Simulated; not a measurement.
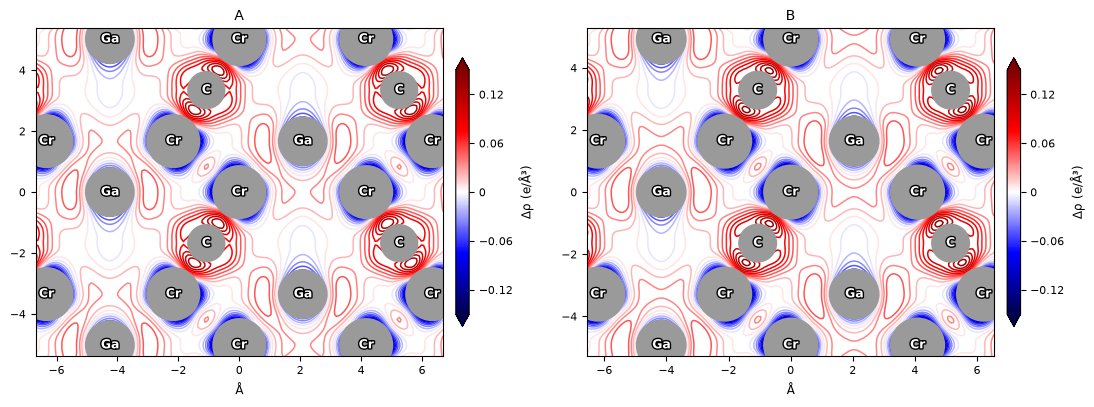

Cr2GaC: deformation density on the (110) plane of the conventional cell at two volumes, with the same fractional coordinates and one colour scale. Grey discs cover the cores. Panel A has 106 % of the volume of panel B.

Space group P6_3/mmc; computed without spin polarisation. The cell comes from a database of computed structures, not from a measurement.

Computed with DFT PBE, scalar-relativistic, plane waves, PAW.

**How do bonds, bonding charge and pressure respond to this change of volume?**

From B to A, Cr–Ga goes from 2.62 to 2.67 Å, and Δρ at its midpoint from +0.049 to +0.047 e/Å³.
From B to A, Cr–Cr goes from 2.69 to 2.74 Å, and Δρ at its midpoint stays at +0.04 e/Å³.
The pressure is 4.4 GPa in B and −8.1 GPa in A.
The rearranged charge is 0.28 e an atom in B and 0.28 e in A.
The scaled cell isn't relaxed: forces reach 0.7 eV/Å.

Run times: 75 s (base cell) and 73 s (scaled cell), on 2 threads of Arm Neoverse N1, on a shared host.
